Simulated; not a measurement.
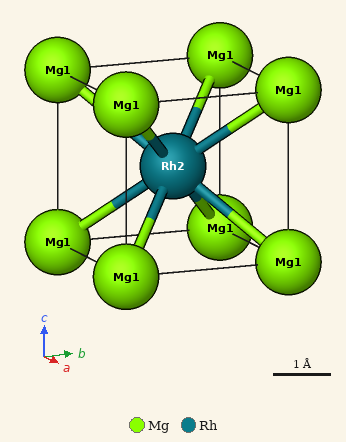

**Figure 1.** The starting structure (ball-and-stick view of the cell of the calculation, seen slightly off an axis; atoms are numbered from 1 in the order of the input). Near neighbours in the crystal (not all of them lie inside the picture): Mg has 8 Rh at 2.68 Å; Rh has 8 Mg at 2.68 Å.

**MgRh: geometry relaxation**

- system: MgRh (Pm-3m, 2 atoms in the cell)
- method: DFT r2SCAN, scalar-relativistic, plane waves, PAW, no spin polarisation

The structure derives from an entry of the Crystallography Open Database. Figures and captions count atoms from 1; the log counts them from 0 in places.

Output:
```
Engine: dft, aarch64-unknown-linux-gnu
Pseudopotentials: kind: paw
Pseudopotential: Mg, paw, valence charge 10, recommended cutoff 500 eV (meta_gga), Mg.paw
Pseudopotential: Rh, paw, valence charge 17, recommended cutoff 500 eV (meta_gga), Rh.paw
Functional definition: r2SCAN
  parameter k0 = 0.174
  parameter k1 = 0.065
  parameter a1 = 4.9479
  exchange = r2scan_x(k0 = k0, k1 = k1, a1 = a1)
  correlation = r2scan_c
Crystal: 2 atoms, lattice volume = 29.768 Å³
Basis set: ecut = 500 eV, 739 PW (Γ), exchange–correlation on 96×96×96 points (64 copies of the dense FFT grid, shifted against one another)
Bands: 18, of which v1, the nominal top of the filled ones, is band 14 counted from 1 (13 counted from 0)
Symmetry: 48 space group operations
Space group: Pm-3m (ITA 221), of the structure as read, at distance tolerance 3.1e-5 Å
k-points: 120 of 2744
Non-local potential: Mg, projectors of the file, l = 0: 3, l = 1: 2, l = 2: 1
Non-local potential: Rh, projectors of the file, l = 0: 3, l = 1: 2, l = 2: 2, l = 3: 1
PAW form: soft (Blöchl's): semilocal exchange-correlation on the pseudo side does not see the compensation charge
PAW frozen core: Mg, regenerated for the run's functional (the file was generated under x = pbe(κ = 0.804, μ = 0.2195149727645171), c = pbe(β = 0.06672455060314922))
PAW frozen core: Rh, regenerated for the run's functional (the file was generated under x = pbe(κ = 0.804, μ = 0.2195149727645171), c = pbe(β = 0.06672455060314922))
PAW one-centre angular grid: Mg, 302 points (default); XC on 224 Gauss nodes
PAW one-centre angular grid: Rh, 590 points (default); XC on 160 Gauss nodes
Initial density: superposition of atomic densities (neutral atoms: chi_scale 0, normalization atom), corrected by the library's trained network
Initial wavefunctions: pseudopotential atomic-orbital guess
Functional: x = r2scan, c = r2scan; τ floored in thin density (d = 2e-4 eV/Å³)
SCF iter   1: F=—  HF=-8342.584507 eV  |F-HF|=—  |Δ(HF+E_count)|=         —  Δρ=1.09e-2  dr2=2.69e-2  dr2_τ=1.54e-2  ethr=1.77e-3  ⟨swp⟩=4.9  Hψ=9582  notcnv=0
preconditioner: auto → none  [metal: Δε(μ)=0.032 eV  Ē_g=9.530 eV  σ=0.100 eV  W_gap=0.18  n_scr=6 (ndim 8)  ℏωp=22.6 eV  f_vac=0.000  D(μ)=0.99/eV (n_scr^D=6)  sad-step TF]
SCF iter   2: F=—  HF=-8342.613325 eV  |F-HF|=—  |Δ(HF+E_count)|=   2.88e-2  Δρ=6.22e-3  dr2=8.79e-3  dr2_τ=5.27e-4  ethr=9.98e-5  ⟨swp⟩=2.0  Hψ=4638  notcnv=0  defer=42
SCF iter   3: F=—  HF=-8342.612637 eV  |F-HF|=—  |Δ(HF+E_count)|=   6.88e-4  Δρ=2.10e-3  dr2=1.18e-3  dr2_τ=1.06e-4  ethr=3.26e-5  ⟨swp⟩=2.1  Hψ=2620  notcnv=0  defer=42
SCF iter   4: F=—  HF=-8342.612895 eV  |F-HF|=—  |Δ(HF+E_count)|=   2.58e-4  Δρ=2.27e-3  dr2=2.05e-3  dr2_τ=1.49e-4  ethr=4.36e-6  ⟨swp⟩=2.0  Hψ=3495  notcnv=0  defer=42
SCF iter   5: F=—  HF=-8342.612487 eV  |F-HF|=—  |Δ(HF+E_count)|=   4.08e-4  Δρ=1.95e-4  dr2=3.28e-6  dr2_τ=3.29e-7  ethr=4.36e-6  ⟨swp⟩=2.0  Hψ=2686  notcnv=0  defer=42
SCF iter   6: F=—  HF=-8342.612491 eV  |F-HF|=—  |Δ(HF+E_count)|=   3.37e-6  Δρ=4.27e-5  dr2=7.33e-7  dr2_τ=9.51e-8  ethr=1.22e-8  ⟨swp⟩=2.0  Hψ=3626  notcnv=0  defer=42
SCF iter   7: F=-8342.612491 eV  HF=-8342.612491 eV  |F-HF|=3.11e-8  |Δ(HF+E_count)|=   1.78e-8  Δρ=1.15e-5  dr2=5.05e-8  dr2_τ=3.00e-9  ethr=3.70e-10  ⟨swp⟩=7.8  Hψ=12987  notcnv=0
SCF 1 converged in 7 iterations: F = -8342.612491 eV  dr2 = 5.05e-8
  greatest PAW one-centre occupation: 1.000 electrons in one spin orbital (limit 2), on the Rh atom at site 1 (counted from 0), in its partial waves of l = 1
relax step   1: F+E_penalty+E_count = -8342.61249078 eV  Δ(F+E_penalty+E_count) = +0.000e0 eV  max|allowed force component| = 1.622e-29 eV/Å  Δτ_max = 0.0000 Å  P = -1.074 GPa  Ω = 29.768 Å³  (7 SCF iters, dr2 threshold 1.00e-7 eV, accepted)
Crystal: 2 atoms, lattice volume = 29.468 Å³
Initial density: handed on by an earlier stage of this run
Initial wavefunctions: those handed on with the density
iter 1 solved again at ethr=5.84e-6 eV; its pass at ethr=3.10e-3 eV (dr2=1.58e-3 eV) is discarded
SCF iter   1: F=—  HF=-8342.610098 eV  |F-HF|=—  |Δ(HF+E_count)|=         —  Δρ=1.97e-3  dr2=1.50e-3  dr2_τ=2.72e-3  ethr=5.84e-6  ⟨swp⟩=2.6  Hψ=11748  notcnv=0
preconditioner: auto → none  [metal: Δε(μ)=0.073 eV  Ē_g=9.559 eV  σ=0.100 eV  W_gap=0.37  n_scr=6 (ndim 8)  ℏωp=22.7 eV  f_vac=0.000  D(μ)=1.06/eV (n_scr^D=6)]
SCF iter   2: F=—  HF=-8342.613964 eV  |F-HF|=—  |Δ(HF+E_count)|=   3.87e-3  Δρ=2.80e-3  dr2=2.77e-3  dr2_τ=2.54e-4  ethr=5.55e-6  ⟨swp⟩=2.0  Hψ=3633  notcnv=0
SCF iter   3: F=—  HF=-8342.613473 eV  |F-HF|=—  |Δ(HF+E_count)|=   4.91e-4  Δρ=9.73e-4  dr2=3.00e-4  dr2_τ=8.56e-6  ethr=5.55e-6  ⟨swp⟩=2.0  Hψ=2486  notcnv=0
SCF iter   4: F=—  HF=-8342.613428 eV  |F-HF|=—  |Δ(HF+E_count)|=   4.51e-5  Δρ=3.33e-4  dr2=3.75e-5  dr2_τ=1.88e-6  ethr=1.11e-6  ⟨swp⟩=2.0  Hψ=2708  notcnv=0
SCF iter   5: F=—  HF=-8342.613417 eV  |F-HF|=—  |Δ(HF+E_count)|=   1.06e-5  Δρ=8.22e-5  dr2=2.12e-6  dr2_τ=7.63e-8  ethr=1.39e-7  ⟨swp⟩=2.1  Hψ=2638  notcnv=0
SCF iter   6: F=-8342.613417 eV  HF=-8342.613417 eV  |F-HF|=4.12e-9  |Δ(HF+E_count)|=   3.17e-7  Δρ=5.44e-6  dr2=5.98e-9  dr2_τ=2.26e-9  ethr=7.41e-10  ⟨swp⟩=6.4  Hψ=12483  notcnv=0
the search or the solves at the SCF's close seem to have found levels that the self-consistency loop had missed (the run counts 2). By its estimate they hold under 1e-12 electrons; where the run keeps them, the occupations were computed again with them
SCF 2 converged in 6 iterations: F = -8342.613417 eV  dr2 = 5.98e-9
relax step   2: F+E_penalty+E_count = -8342.61341662 eV  Δ(F+E_penalty+E_count) = -9.258e-4 eV  max|allowed force component| = 2.104e-30 eV/Å  Δτ_max = 0.0000 Å  P = +0.197 GPa  Ω = 29.468 Å³  energy of the carried Pulay correction = +9.328e-5 eV  (6 SCF iters, dr2 threshold 2.00e-7 eV, accepted)
Crystal: 2 atoms, lattice volume = 29.514 Å³
iter 1 solved again at ethr=1.36e-7 eV; its pass at ethr=3.10e-3 eV (dr2=3.68e-5 eV) is discarded
SCF iter   1: F=—  HF=-8342.613350 eV  |F-HF|=—  |Δ(HF+E_count)|=         —  Δρ=3.07e-4  dr2=3.66e-5  dr2_τ=6.54e-5  ethr=1.36e-7  ⟨swp⟩=2.5  Hψ=11367  notcnv=0
preconditioner: auto → none  [metal: Δε(μ)=0.010 eV  Ē_g=9.542 eV  σ=0.100 eV  W_gap=0.05  n_scr=6 (ndim 8)  ℏωp=22.7 eV  f_vac=0.000  D(μ)=1.03/eV (n_scr^D=6)]
SCF iter   2: F=—  HF=-8342.613444 eV  |F-HF|=—  |Δ(HF+E_count)|=   9.40e-5  Δρ=4.43e-4  dr2=6.95e-5  dr2_τ=6.34e-6  ethr=1.35e-7  ⟨swp⟩=2.0  Hψ=3635  notcnv=0
SCF iter   3: F=—  HF=-8342.613431 eV  |F-HF|=—  |Δ(HF+E_count)|=   1.25e-5  Δρ=1.43e-4  dr2=6.32e-6  dr2_τ=2.00e-7  ethr=1.35e-7  ⟨swp⟩=2.0  Hψ=2550  notcnv=0
SCF iter   4: F=—  HF=-8342.613430 eV  |F-HF|=—  |Δ(HF+E_count)|=   8.50e-7  Δρ=5.95e-5  dr2=1.19e-6  dr2_τ=5.95e-8  ethr=2.34e-8  ⟨swp⟩=2.0  Hψ=2796  notcnv=0
SCF iter   5: F=-8342.613430 eV  HF=-8342.613430 eV  |F-HF|=7.67e-8  |Δ(HF+E_count)|=   1.96e-7  Δρ=1.72e-5  dr2=9.50e-8  dr2_τ=2.81e-9  ethr=3.60e-10  ⟨swp⟩=5.9  Hψ=12132  notcnv=0
SCF 3 converged in 5 iterations: F = -8342.613430 eV  dr2 = 9.50e-8
relax step   3: F+E_penalty+E_count = -8342.61343006 eV  Δ(F+E_penalty+E_count) = -1.344e-5 eV  max|allowed force component| = 2.112e-29 eV/Å  Δτ_max = 0.0000 Å  P = -0.003 GPa  Ω = 29.514 Å³  energy of the carried Pulay correction = +7.887e-5 eV  (5 SCF iters, dr2 threshold 9.72e-8 eV, accepted)
Initial wavefunctions: pseudopotential atomic-orbital guess (no wavefunctions were taken with the density)
iter 1 solved again at ethr=3.99e-8 eV; its pass at ethr=3.10e-3 eV (dr2=1.08e-5 eV) is discarded
SCF iter   1: F=—  HF=-8342.613355 eV  |F-HF|=—  |Δ(HF+E_count)|=         —  Δρ=2.30e-5  dr2=1.16e-7  dr2_τ=9.99e-8  ethr=3.99e-8  ⟨swp⟩=3.1  Hψ=15247  notcnv=0
preconditioner: auto → none  [metal: Δε(μ)=0.056 eV  Ē_g=9.548 eV  σ=0.100 eV  W_gap=0.29  n_scr=6 (ndim 8)  ℏωp=22.7 eV  f_vac=0.000  D(μ)=1.04/eV (n_scr^D=6)]
SCF iter   2: F=—  HF=-8342.613353 eV  |F-HF|=—  |Δ(HF+E_count)|=   2.42e-6  Δρ=2.05e-5  dr2=1.47e-7  dr2_τ=1.52e-8  ethr=4.31e-10  ⟨swp⟩=2.0  Hψ=3771  notcnv=0
SCF iter   3: F=—  HF=-8342.613353 eV  |F-HF|=—  |Δ(HF+E_count)|=   2.65e-8  Δρ=4.99e-6  dr2=1.08e-9  dr2_τ=1.02e-9  ethr=4.31e-10  ⟨swp⟩=2.0  Hψ=2668  notcnv=0
SCF iter   4: F=—  HF=-8342.613353 eV  |F-HF|=—  |Δ(HF+E_count)|=   2.51e-9  Δρ=6.78e-7  dr2=2.19e-11  dr2_τ=5.43e-11  ethr=3.99e-12  ⟨swp⟩=2.0  Hψ=3771  notcnv=0
SCF iter   5: F=-8342.613353 eV  HF=-8342.613353 eV  |F-HF|=1.82e-12  |Δ(HF+E_count)|=  7.82e-11  Δρ=7.41e-8  dr2=3.97e-13  dr2_τ=4.27e-13  ethr=1.00e-12  ⟨swp⟩=5.0  Hψ=9095  notcnv=0
SCF 4 converged in 5 iterations: F = -8342.613353 eV  dr2 = 3.97e-13
relax step   4: F+E_penalty+E_count = -8342.61335265 eV  Δ(F+E_penalty+E_count) = +7.741e-5 eV  max|allowed force component| = 2.005e-29 eV/Å  Δτ_max = 0.0000 Å  P = -0.003 GPa  Ω = 29.514 Å³  stress off target by 3.23e-3 GPa  SCF on the basis re-selected at this cell (its energy is not comparable with the rows above)  (5 SCF iters)
```

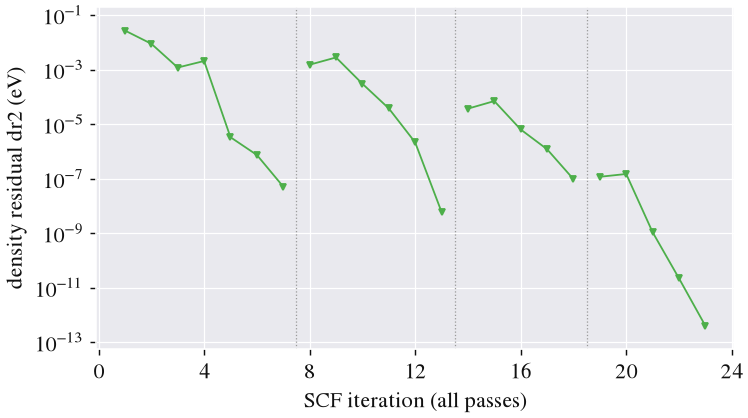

**Figure 2.** Convergence of the self-consistent field: density residual dr2 against the SCF iteration. The dotted lines part the SCF passes of the relaxation: geometry steps, rejected trials and re-solves on a re-selected basis. The passes take 7, 6, 5 and 5 iterations.

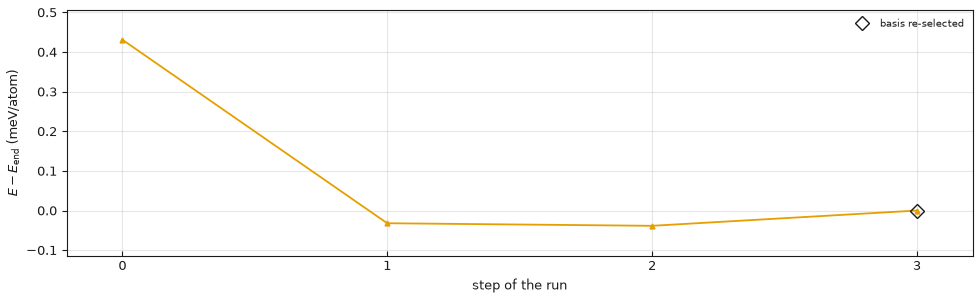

**Figure 3.** Progress of the relaxation, step by step (the first geometry is step 0 here and step 1 in the log). No atom moves by more than 0.005 Å relative to the cell. Cell: a = b = c 3.099 → 3.090 Å (−0.3 %). Volume −0.9 %. Distances before and after: Mg1–Rh2 2.684 → 2.676 Å. The space group stays Pm-3m (No. 221). The energy falls by 0.5 meV per atom in 2 geometry steps. All forces vanish by symmetry, so only the cell relaxes. The pressure goes from −1.07 to 0.00 GPa. A last SCF at the same geometry on a re-selected plane-wave basis shifts the energy by +0.0 meV per atom. (Atoms are counted from 1 in the order of the input.)

```
basis re-selected at this cell: Δ(F+E_penalty+E_count) = +7.741e-5 eV, ΔP = -0.000 GPa vs the last step (what re-selecting the basis moved, of the pressure what is left beyond the Pulay correction that the steps carried, after the strain that the cell walked since its last selection, with what the two solves' SCF thresholds leave and, on support functions, any second-order correction that the steps lacked; it is no measure of the basis error at this ecutwfc). This SCF's stress stands 3.23e-3 GPa from its target on what of the cell is left free (relax.cell.stress_tol is 5.00e-2 GPa) and its largest allowed force component is 2.01e-29 eV/Å (relax.f_tol is 5.00e-3 eV/Å): within both
SCF converged after 5 iterations
Free energy (F): -8342.613353 eV
Harris-Foulkes:  -8342.613353 eV  (|F-HF|=1.82e-12)
Internal energy: -8342.608166 eV  (E = F + TS)
E sigma→0 (E₀):  -8342.610759 eV
Entropy (-TS):   -0.005186 eV (-2.593 meV/atom)
Fermi energy:    13.892649 eV
--- Per-component energies (eV) ---
  E_band       = -491.965296
  E_kinetic    = 652.849112
  E_local      = -3243.687449  (includes V_loc(G=0)·N_el)
  E_nonlocal   = 453.682180
  E_hartree    = 1147.681562
  E_xc         = -244.829629
  E_vxc        = -355.687744  (∫ρ·V_xc dr)
  E_paw        = -3901.294044  (= ΣΔE_a)
  E_vpaw       = -319.036425  (= ΣTr[D̂ρ^β])
  E_aug_tail   = 0.000628  (compensation charges beyond the density's cutoff)
  E_vtau       = 24.551268  (kinetic-family band-sum trace: ∫τ·v_τ [+ j·A + Jᵃ·Aᵃ] dr)
  E_ewald      = -3206.614358
  E_core_change = -0.396168  (= ΣΔE_core)
  E_smearing   = -0.005186  (= −TS)
  E_closure    = 0.000000  (closes the sum)
  Σ components = -8342.613353   (vs F -8342.613353, Δ=0.00e0)
--- Forces (eV/Å), atoms counted from 1 ---
  atom   1  Mg     0.00000000     0.00000000     0.00000000
  atom   2  Rh     0.00000000    -0.00000000    -0.00000000
  max |Σ_I F_I| component: 3.98e-29 eV/Å
--- Stress (GPa, compression-positive) ---
       -0.003231      -0.000000       0.000000
        0.000000      -0.003231      -0.000000
        0.000000      -0.000000      -0.003231
  P = ⅓ Tr σ = -0.0032 GPa (-0.032 kbar)
--- Band table (eV; the first three rows and the last of 120) ---
  k-point 0: bands = ["-65.5660", "-63.0051", "-32.6563", "-32.6563", "-32.6563", "-28.1028", "-28.1028", "-28.1028", "6.5863", "10.8915", "10.8915", "13.6421", "13.6421", "13.6421", "22.8721", "22.8721", "22.8721", "25.9421"]
  k-point 1: bands = ["-65.5656", "-63.0050", "-32.6614", "-32.6558", "-32.6558", "-28.1044", "-28.1029", "-28.1029", "6.6824", "10.9163", "10.9358", "13.5781", "13.5781", "13.6491", "22.1287", "23.0117", "23.0117", "25.8139"]
  k-point 2: bands = ["-65.5646", "-63.0049", "-32.6756", "-32.6542", "-32.6542", "-28.1089", "-28.1031", "-28.1031", "6.9650", "10.9869", "11.0586", "13.4058", "13.4058", "13.6688", "20.7242", "23.4077", "23.4077", "25.4621"]
  k-point 119: bands = ["-65.5450", "-63.0008", "-32.7367", "-32.7367", "-32.7367", "-28.1296", "-28.1296", "-28.1296", "10.5735", "10.5735", "10.5735", "14.7882", "14.7882", "18.7552", "18.7552", "18.7552", "22.4531", "23.5992"]
--- Relaxed structure (3 steps of the walk, 3 accepted, 1 SCFs on fresh bases) ---
  F+E_penalty+E_count = -8342.61335265 eV   max|allowed force component| = 2.005e-29 eV/Å   (the final SCF, on the basis selected at the relaxed cell)
  cell:  # Å, volume = 29.5140 Å³
    - [3.090361656846128, -2.0864241064195054e-34, -8.024708101613482e-35]
    - [-2.0864241064195054e-34, 3.090361656846128, 0.0]
    - [-1.6049416203226967e-35, 0.0, 3.090361656846128]
  atoms:
    - { symbol: Mg, position: [-1.608611746708759e-86, 1.8610476729590505e-36, 1.94196278917422e-36] }
    - { symbol: Rh, position: [0.5, 0.5, 0.5] }
```

Trajectory as extended XYZ (Å, eV, eV/Å), 4 frames, from step=1 to step=4:
```
2
Lattice="3.0992 0.0000 0.0000 0.0000 3.0992 0.0000 0.0000 0.0000 3.0992" Properties=species:S:1:pos:R:3:forces:R:3 step=1 energy=-8342.61249 pressure_GPa=-1.07
Mg    0.0000    0.0000    0.0000    0.0000   0.0000   0.0000
Rh    1.5496    1.5496    1.5496    0.0000   0.0000   0.0000
2
Lattice="3.0888 0.0000 0.0000 0.0000 3.0888 0.0000 0.0000 0.0000 3.0888" Properties=species:S:1:pos:R:3:forces:R:3 step=2 energy=-8342.61342 pressure_GPa=0.20
Mg    0.0000    0.0000    0.0000    0.0000   0.0000   0.0000
Rh    1.5444    1.5444    1.5444    0.0000   0.0000   0.0000
2
Lattice="3.0904 0.0000 0.0000 0.0000 3.0904 0.0000 0.0000 0.0000 3.0904" Properties=species:S:1:pos:R:3:forces:R:3 step=3 energy=-8342.61343 pressure_GPa=-0.00
Mg    0.0000    0.0000    0.0000    0.0000   0.0000   0.0000
Rh    1.5452    1.5452    1.5452    0.0000   0.0000   0.0000
2
Lattice="3.0904 0.0000 0.0000 0.0000 3.0904 0.0000 0.0000 0.0000 3.0904" Properties=species:S:1:pos:R:3:forces:R:3 step=4 energy=-8342.61335 pressure_GPa=-0.00
Mg    0.0000    0.0000    0.0000    0.0000   0.0000   0.0000
Rh    1.5452    1.5452    1.5452    0.0000   0.0000   0.0000
```

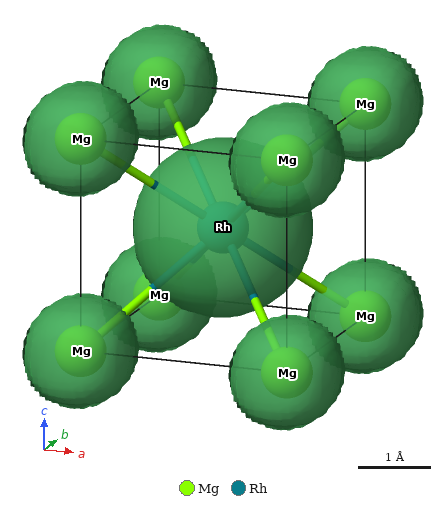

**Figure 4.** Isosurface of the valence pseudo-density at 0.3 e/Å³ (green), seen slightly off an axis. Sticks mark near contacts. The outline is the cell set on symmetry axes. At this value the density breaks into separate islands; it holds about 85 % of the electrons treated as valence (semicore included). It is pinched off along the Mg–Rh (2.68 Å) contacts. On the grid the lowest density along these lines, outside the cores, is 0.17 e/Å³ (Mg–Rh, 2.68 Å). The plotted fields are those of the smooth pseudo-waves, so they aren't physical inside the PAW spheres.

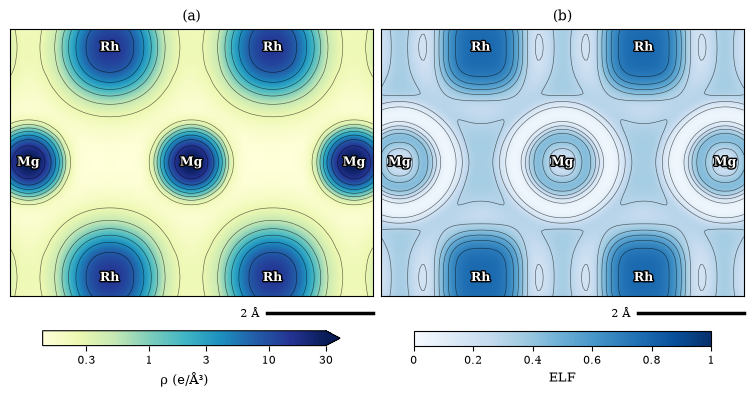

**Figure 5.** (a) valence electron density; (b) ELF on the (101̄) plane of the conventional cell. Atoms in the plane: Mg and Rh. Mg–Rh (2.68 Å): the density is about 0.26 e/Å³ at the midpoint; the ELF is about 0.30 at the midpoint (no localised pair between them). Away from the nuclei the density in this plane falls to 0.13 e/Å³ at its lowest. The strong features right at Rh lie inside the PAW spheres (semicore, d or f shells) and say nothing about bonding.

This output came from the following input.

The input:
```yaml
crystal:
  lattice:
    - [3.0992, 0.0, 0.0]
    - [0.0, 3.0992, 0.0]
    - [0.0, 0.0, 3.0992]
  atoms:
    - { symbol: Mg, position: [0.0, 0.0, 0.0] }
    - { symbol: Rh, position: [0.5, 0.5, 0.5] }
basis:
  ecutwfc: 500
kpoints:
  mp_grid: { grid: [14, 14, 14] }
hamiltonian:
  xc: r2scan
scf:
  occupations: { method: gaussian, width: 0.1 }
output:
  forces: true
  stress: true
  eigenvalues: true
  write_density: true
  write_potential: true
  elf: true
  volumetric_format: npy
relax:
  adjacent_minimum: "off"
  f_tol: 0.005
  max_steps: 80
  cell: { stress_tol: 0.05 }
```

Command:
```bash
dft run input.yaml --threads 1 --pin off --max-ram 2560MiB --backend cpu --events-out ev --progress --plain --runs-dir out
```

Results in brief:

```json
{"quantity": "outcome", "value": "converged"}
{"quantity": "space group (tolerance 0.01 Å)", "value": "Pm-3m (221)"}
{"quantity": "electrons treated", "value": "27"}
{"quantity": "free energy", "value": "−8342.6134 eV"}
{"quantity": "Fermi energy", "value": "13.893 eV"}
{"quantity": "gap on the k-point mesh", "value": "none (metallic)"}
{"quantity": "pressure", "value": "0.00 GPa"}
{"quantity": "final volume", "value": "29.51 Å³"}
{"quantity": "largest force (length of the vector) at the end", "value": "under 0.001 eV/Å"}
{"quantity": "final cell", "value": "a = 3.090 Å, b = 3.090 Å, c = 3.090 Å, α = 90.00°, β = 90.00°, γ = 90.00°"}
{"quantity": "hardware", "value": "1 thread of Arm Neoverse V1, 24 GiB of memory available, shared host"}
{"quantity": "wall time", "value": "33 s"}
{"quantity": "peak memory", "value": "0.42 GiB"}
```
